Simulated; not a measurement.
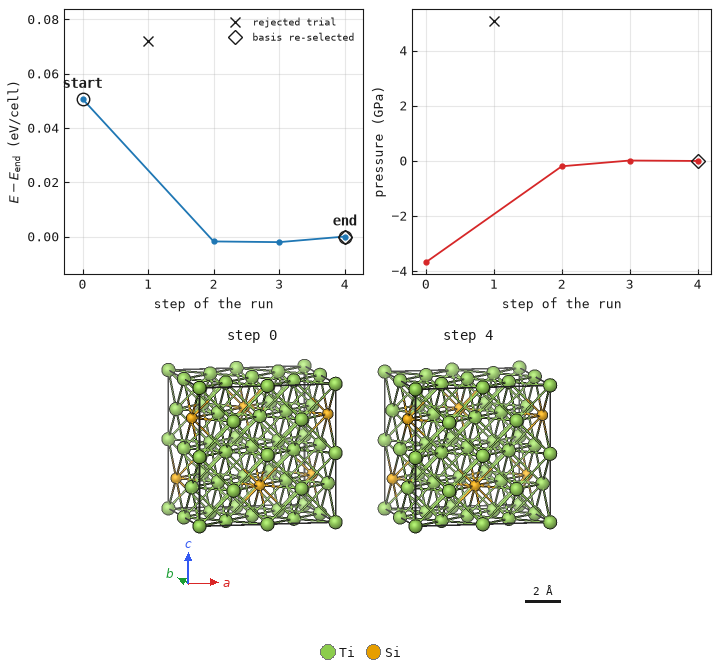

First and last geometry of a relaxation of crystalline Ti7Si (set up in Fm-3m), with the history of the run. The picture is a ball-and-stick view of the conventional cell (4 times the calculation's cell), seen slightly off an axis. Lengths and directions refer to the drawn axes.

Case: 1 of 8 Ti sites taken by Si, cell and atoms relaxed.

All numbers below come from an electronic-structure code, DFT r2SCAN, scalar-relativistic, plane waves, PAW.

Input file:
```yaml
crystal:
  lattice:
    - [-4.0731165771, 4.0731165771, 0.0]
    - [-4.0731165771, 0.0, 4.0731165771]
    - [0.0, 4.0731165771, 4.0731165771]
  atoms:
    - { symbol: Ti, position: [0.0, 0.0, 0.0] }
    - { symbol: Ti, position: [0.5, 0.0, 0.0] }
    - { symbol: Ti, position: [0.0, 0.5, 0.0] }
    - { symbol: Ti, position: [0.0, 0.0, 0.5] }
    - { symbol: Si, position: [0.5, 0.5, 0.0] }
    - { symbol: Ti, position: [0.5, 0.0, 0.5] }
    - { symbol: Ti, position: [0.0, 0.5, 0.5] }
    - { symbol: Ti, position: [0.5, 0.5, 0.5] }
basis:
  ecutwfc: 500
kpoints:
  mp_grid: { grid: [8, 8, 8] }
hamiltonian:
  xc: r2scan
scf:
  occupations: { method: gaussian, width: 0.1 }
output:
  forces: true
  stress: true
  eigenvalues: true
relax:
  adjacent_minimum: "off"
  f_tol: 0.015
  max_steps: 60
  cell: { stress_tol: 0.15 }
```

Launched with:
```bash
dft run input.yaml --threads 1 --pin off --max-ram 2560MiB --backend cpu --events-out ev --progress --plain --runs-dir out
```

**What do the curves and the structures tell?**

It converged. The atoms keep their places relative to the cell (all moves are under 0.005 Å). Cell: a = b = c 8.146 → 8.059 Å (−1.1 %). Volume −3.2 %. Some distances before and after: Si5–Ti6 2.880 → 2.849 Å, Ti1–Ti2 2.880 → 2.849 Å. The space group stays Fm-3m (No. 225). Over 2 accepted moves (4 points after the start) the energy falls by 50.7 meV per cell of the calculation. All forces vanish by symmetry, so only the cell relaxes. The pressure goes from −3.68 to −0.01 GPa. The line search rejected the trial step at point 1 of the run, counted from 0. The SCF was repeated once at an unchanged geometry on a basis and grid sized afresh for the cell, which shifted the energy by 2.1 meV per cell of the calculation at most.

| step | E − E(0), meV/atom | pressure, GPa | volume, Å³/atom | note |
| --- | --- | --- | --- | --- |
| 0 | 0.00 | -3.68 | 16.894 |  |
| 1 | 2.67 | 5.08 | 15.733 | rejected |
| 2 | -6.56 | -0.20 | 16.385 |  |
| 3 | -6.59 | 0.01 | 16.357 |  |
| 4 | -6.33 | -0.01 | 16.357 | same geometry, new basis |

Timing: the r2SCAN cell relaxation behind this (8 atoms in its input) took 2.9 min of wall time on one thread of AMD EPYC 7R43 (Zen 3), with a peak memory of 0.96 GiB. The host was shared, so the time is rough. The program was a development build.
